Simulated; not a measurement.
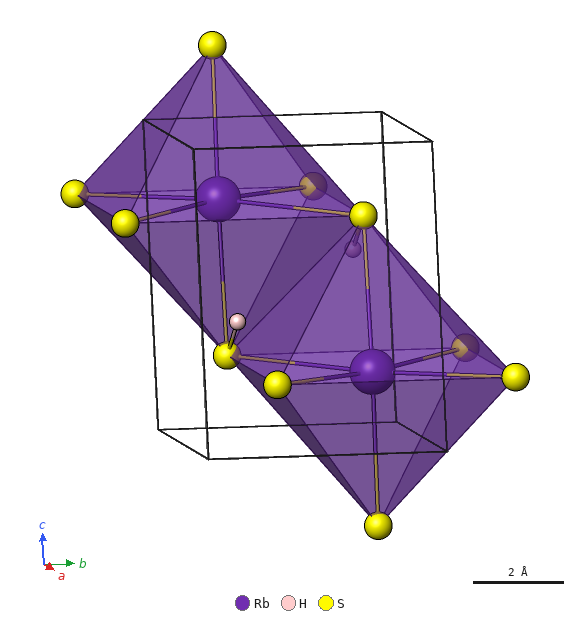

A polyhedral rendering, viewed slightly off an axis. Thin lines show the conventional unit cell, with boundary atoms drawn in all their periodic places. Some atoms of the next cells are drawn as well.

RbHS, space group P2_1/m (No. 11), a = 4.861 Å, b = 5.442 Å, c = 6.916 Å, α = 90.00°, β = 102.01°, γ = 90.00°. The initial geometry was a structure listed in the Materials Project. The cell was then strained or its atoms displaced on purpose. It was run through an electronic-structure code as a DFT input.

This one geometry was computed with an electronic-structure code (DFT, plane waves, PAW) at three levels of theory: PBE, HSE06 and r2SCAN. It was relaxed with r2SCAN and then strained.

Question: How does the band gap change with the level of theory?

Answer: PBE: a gap of 2.90 eV, direct; r2SCAN: a gap of 3.41 eV, direct; HSE06: a gap of 3.96 eV, direct.

Question: Collect the results in a table.

Answer:
| level | cutoff (eV) | k-mesh of the run's cell | gap (eV) | pressure (GPa) |
| --- | --- | --- | --- | --- |
| PBE | 420 | 6×6×4 | 2.90 | -0.5 |
| HSE06 | 420 | 4×4×2 | 3.96 | -0.9 |
| r2SCAN | 500 | 6×6×4 | 3.41 | -1.2 |

Gaps are taken on the k-mesh, the band path or extra points of each run.

Wall-clock times with 6 atoms in the input: PBE single point, 4.7 s; r2SCAN single point, 10 s; HSE06 single point, 58 s. They ran on 4 threads of Arm Neoverse V1. The times give a sense of scale, and aren't a controlled comparison. The hosts were shared, so the times are rough. The program was a development build.
